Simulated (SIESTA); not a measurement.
# Fe₂Ge: 7 runs along one coordinate

System: Fe₂Ge (P6/mmm, 3 atoms in the cell).
Method: Kohn-Sham DFT of a periodic cell, PBEsol, PseudoDojo 0.4 standard, converted to PSML, spin-polarised (SIESTA 5.4.2).

The 7 runs differ only in the geometry, by an even scaling of the cell at fixed fractional positions. The structure derives from a Materials Project entry.

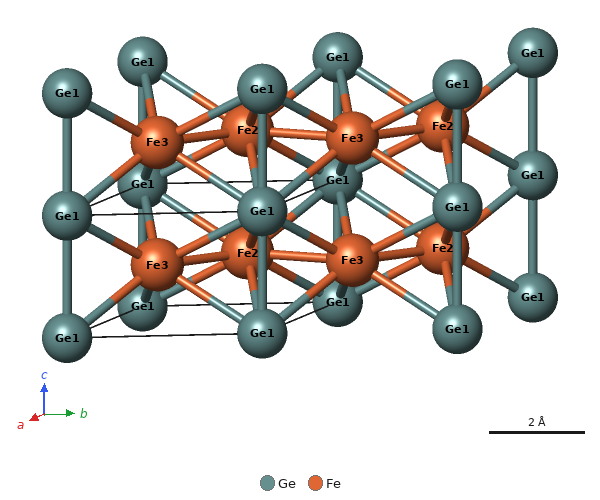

Figure 1. The structure of run 4 (ball-and-stick view of the cell of the calculation, repeated 1 × 2 × 2, seen slightly off an axis; atoms are numbered from 1 in the order of the input). An atom can appear more than once, as a periodic image.

## Input of run 4
```
SystemName                      Fe2Ge
SystemLabel                     Fe2Ge
NumberOfSpecies                 2
NumberOfAtoms                   3
%block ChemicalSpeciesLabel
  1  32 Ge
  2  26 Fe
%endblock ChemicalSpeciesLabel

LatticeConstant                 1.0 Ang
%block LatticeVectors
     4.1636340796     0.0000000000     0.0000000000
    -2.0818170398     3.6058128850     0.0000000000
     0.0000000000     0.0000000000     2.6264660000
%endblock LatticeVectors
AtomicCoordinatesFormat         Fractional
%block AtomicCoordinatesAndAtomicSpecies
     0.0000000000     0.0000000000     0.0000000000  1  Ge
     0.3333333333     0.6666666667     0.5000000000  2  Fe
     0.6666666667     0.3333333333     0.5000000000  2  Fe
%endblock AtomicCoordinatesAndAtomicSpecies

%block kgrid.MonkhorstPack
    7   0   0  0.0
    0   7   0  0.0
    0   0  10  0.0
%endblock kgrid.MonkhorstPack
XC.Functional                   GGA
XC.Authors                      PBEsol
PAO.BasisSize                   DZP
PAO.EnergyShift                 0.003 Ry
Mesh.Cutoff                     800 Ry
Spin                            polarized
%block DM.InitSpin
    1   0.000
    2   3.000
    3   3.000
%endblock DM.InitSpin
OccupationFunction              FD
ElectronicTemperature           0.05 eV
MaxSCFIterations                200
SCF.MustConverge                false
SCF.Mixer.Method                Pulay
SCF.Mixer.Weight                0.1
SCF.Mixer.History               10
SCF.DM.Tolerance                5.0e-05
SCF.H.Tolerance                 1.0e-03 eV
WriteForces                     true
Charge.Mulliken                 end
Charge.Hirshfeld                end
Charge.Voronoi                  end
SaveRho                         true
SaveElectrostaticPotential      true
%block PAO.Basis
  Ge 4
  n=4 0 2
    5.960 0.000
  n=4 1 2
    8.130 0.000
  n=3 2 2
    3.189 0.000
  n=4 2 1
    8.130
  Fe 5
  n=3 0 2
    2.625 0.000
  n=4 0 2
    7.520 0.000
  n=3 1 2
    2.943 0.000
  n=4 1 1
    7.520
  n=3 2 2
    4.859 0.000
%endblock PAO.Basis
```

Command:
```bash
siesta < Fe2Ge.fdf > Fe2Ge.out 2>&1
```

Lattice vectors (Å) and fractional positions of run 4:
```
   4.163634    0.000000    0.000000
  -2.081817    3.605813    0.000000
   0.000000    0.000000    2.626466
Ge  0.000000  0.000000  0.000000
Fe  0.333333  0.666667  0.500000
Fe  0.666667  0.333333  0.500000
```

Run 3 has the same physical settings and fractional positions; its lattice vectors (Å) are:
```
   4.135689    0.000000    0.000000
  -2.067845    3.581612    0.000000
   0.000000    0.000000    2.608838
```

## Results, with one run withheld

```csv
run,volume per atom (Å³),"free energy per atom, from the lowest run given (meV)",pressure (GPa)
1,12.355,2.45,2.83
2,12.618,0.00,0.10
3,12.881,?,?
4,13.144,8.89,−5.53
5,13.407,19.88,−7.65
6,13.670,33.99,−9.63
7,13.933,51.56,−11.76
```

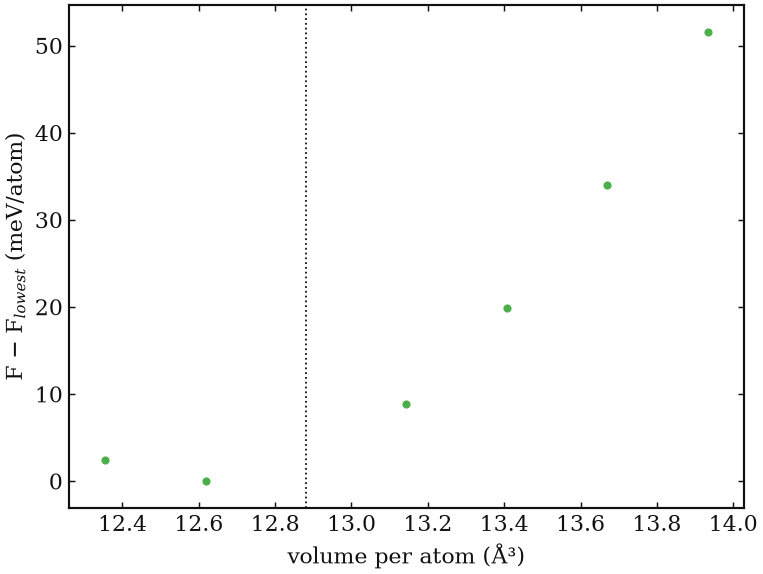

Figure 2. Free energy per atom of the runs given; the dotted line marks run 3.

Fit the runs given and predict run 3.

A cubic polynomial in V^(−2/3) (the Birch–Murnaghan form), fitted to the 6 runs given, misses them by at most 0.14 meV per atom. With x = V^(−2/3) − 0.17933 Å⁻², it reads F = 9.8456 − 3834.9 x + 3.7126e+05 x² − 32638 x³ (meV per atom). At run 3 it gives 2.28 meV per atom, and the run itself gives 2.07. The slope of the fit gives a pressure −dF/dV of −2.81 GPa there, and the run prints −2.67 GPa. The two needn't agree exactly: the fit is approximate, and the printed stress carries an error of its own. The fit has its minimum at 12.619 Å³ per atom, where V d²F/dV² gives 142 GPa. Cell shape and fractional positions are held, so this is the stiffness under even scaling; the relaxed bulk modulus wasn't computed.

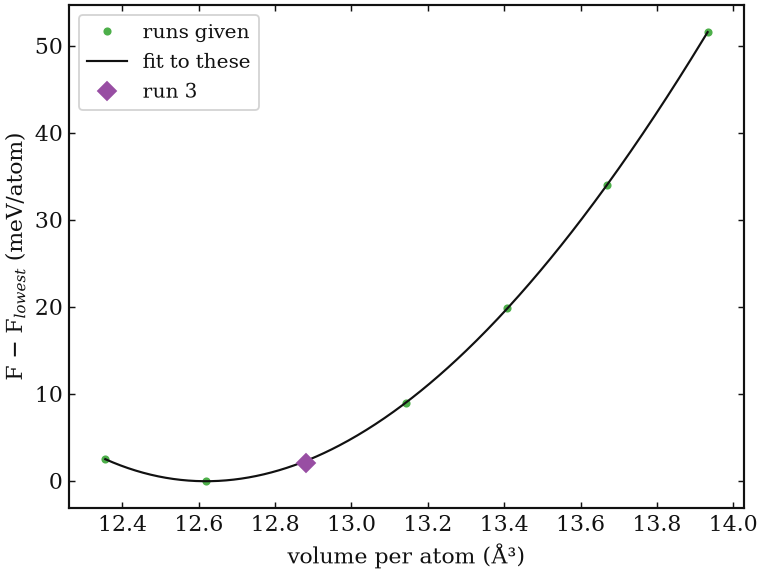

Figure 3. The fit and the withheld run.

## Some lines of the output (run 3)
```
[...]
outcell: Cell volume (Ang**3)        :     38.6432
stepf: Fermi-Dirac step function
siesta: Etot    =     -9238.785658
siesta: FreeEng =     -9238.803983
        iscf     Eharris(eV)        E_KS(eV)     FreeEng(eV)     dDmax    Ef(eV) dHmax(eV)
siesta: E_KS(eV) =            -9240.3378
siesta: E_KS - E_eggbox =     -9240.3378
siesta: Etot    =     -9240.337810
siesta: FreeEng =     -9240.357300
siesta:         Fermi =      -5.152324
siesta: Cell volume =         38.643246 Ang**3
    Orbital volume contribution        =           3.019539 eV
```

Notes: Points of doubt noted for this run: mulliken charges mean little with such far-reaching orbitals. With a small basis of atomic orbitals these values can differ much from converged plane-wave results.

Cost: 7 timed runs behind this (PBEsol single point; inputs of 3 atoms) needed 2.9 to 4.5 min of wall time each (median 3.8 min), on one thread of Intel Xeon Platinum 8375C (Ice Lake). Launch command of the longest: `siesta Fe2Ge.fdf > Fe2Ge.out 2>&1`. The hosts were shared with other jobs, which can slow a run.
